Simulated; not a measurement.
# Hf3N2: what the fields show

The calculation's input:

```
crystal:
  lattice:
    - [1.6043993922, 0.926300421, 7.7715245474]
    - [-1.6043993922, 0.926300421, 7.7715245474]
    - [0.0, -1.852600842, 7.7715245474]
  atoms:
    - { symbol: Hf, position: [0.7796411024, 0.7796411024, 0.7796411024] }
    - { symbol: Hf, position: [0.2203588976, 0.2203588976, 0.2203588976] }
    - { symbol: Hf, position: [0.0, 0.0, 0.0] }
    - { symbol: "N", position: [0.6120889281, 0.6120889281, 0.6120889281] }
    - { symbol: "N", position: [0.3879110719, 0.3879110719, 0.3879110719] }
basis:
  ecutwfc: 500
kpoints:
  mp_grid: { grid: [12, 12, 12] }
hamiltonian:
  xc: r2scan
scf:
  occupations: { method: gaussian, width: 0.15 }
output:
  forces: true
  stress: true
  eigenvalues: true
  write_density: true
  write_potential: true
  elf: true
  volumetric_format: npy
```

Launched as:

```sh
dft run input.yaml --threads 2 --pin off --max-ram 5120MiB --backend cpu --events-out ev --progress --plain --runs-dir out
```

Below, planes, directions and counts refer to the conventional cell (a = 3.21 Å, b = 3.21 Å, c = 23.31 Å, α = 90.00°, β = 90.00°, γ = 120.00°).

Space group R-3m; a structure from a database of computed crystals, not necessarily the ambient phase.

Theory: DFT r2SCAN, scalar-relativistic, plane waves, PAW.

Core electrons are frozen (PAW), and the valence fields are smoothed inside the atomic spheres.

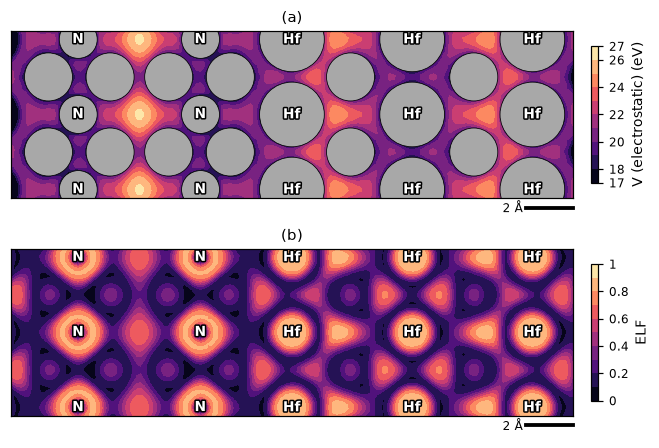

Figure 1. (a) electrostatic potential (local pseudopotential plus Hartree) felt by an electron; (b) ELF on the (11̄0) plane of the conventional cell. Grey discs cover the atomic cores in the potential map.

Question: What does the map show?

Answer: The plane passes through Hf and N nuclei.
Atoms just off the plane (Hf, 0.9 Å away and N, 0.9 Å away) can leave unmarked features too.
Hf–Hf (3.21 Å): the ELF is about 0.20 at the midpoint (no shared electron pair shows on this line).
The ELF has a maximum of about 0.85 in the space between the atoms, 1.9 Å from four Hf atoms, on no atom or two-centre bond.
The features right at Hf lie inside the PAW spheres, where the map follows smoothed inner orbitals and isn't to be read closely.
Outside the cores the potential energy rises away from the atoms and is highest about 2.2 Å from the nearest atoms; its zero is arbitrary.

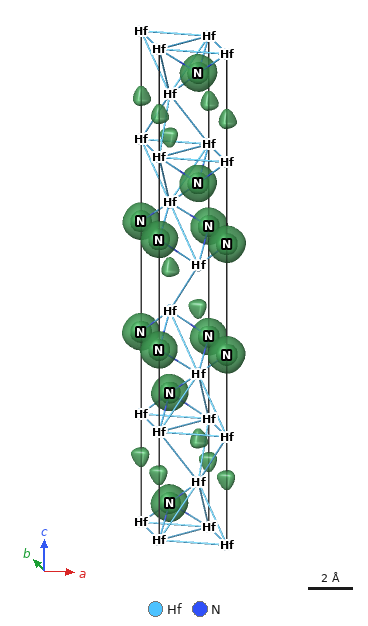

Figure 2. Isosurface of the ELF at 0.75 (green), seen slightly off an axis. Only the valence region is drawn (cores and ρ < 0.01 e/Å³ removed). Sticks mark near contacts.

Question: Where are the electrons localised?

Answer: The surface consists of six regions wrapped around N (the valence shell of each) and six pockets between the atoms, centred on no nucleus (multi-centre or interstitial), counted in one cell of 15 atoms. Regions shared between cells count once. Along the contacts the grid gives the following. Hf–N (2.25 Å): the ELF peaks at about 0.80 in the valence shell of N, 0.6 Å from its nucleus, and drops to about 0.15 between the two atoms (no localised pair shows between them). Hf–Hf (3.11 Å): the ELF is about 0.30 at the midpoint (no localised pair shows between them).

Question: Does the calculation make it a metal, or give it a gap?

Answer: It has no gap at the Fermi level in this calculation.

Run time: the r2SCAN single point behind this (5 atoms in its input) took 24 s of wall time on 2 threads of AMD EPYC 9R45 (Zen 5), with a peak memory of 0.97 GiB. The host was shared with other jobs. The program was a development build.
